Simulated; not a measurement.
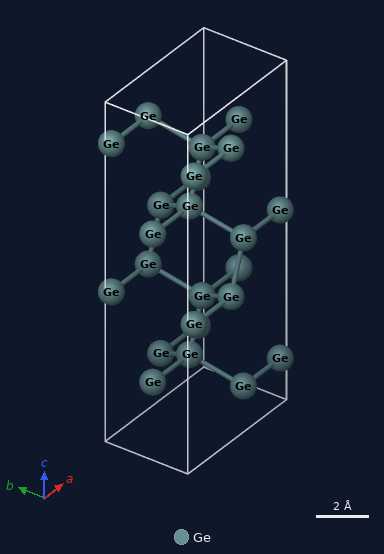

The figure gives a ball-and-stick picture of the atoms, viewed from a general direction. Lines trace the edges of the conventional unit cell.

Ge, space group Pmma (No. 51), a = 6.60 Å, b = 4.00 Å, c = 15.85 Å, α = 90.00°, β = 90.00°, γ = 90.00°.

Theory: DFT PBEsol, scalar-relativistic, plane waves, PAW. Numerical settings: plane-wave cutoff 420 eV, k-points about 0.14 Å⁻¹ apart, Gaussian smearing of 0.15 eV, no spin polarisation.

### Classify it as metallic or gapped, with the value.

No gap: in this calculation bands cross the Fermi level.

### Would the cell expand or shrink if it could?

The computed pressure is -0.6 GPa (stretched: it would shrink). The stress isn't hydrostatic: its largest component is 1.4 GPa in size.

Its origin is a structure listed in the Materials Project. The crystal was then opened or pressed together across a cut. The program was used for an electronic-structure calculation on it.

Time and hardware: the PBEsol single point behind this (16 atoms in its input) took 74 s of wall time on 2 threads of virtual AMD Turin (Zen 5), with a peak memory of 3 GiB. The host was shared with other jobs. The program was a development build.
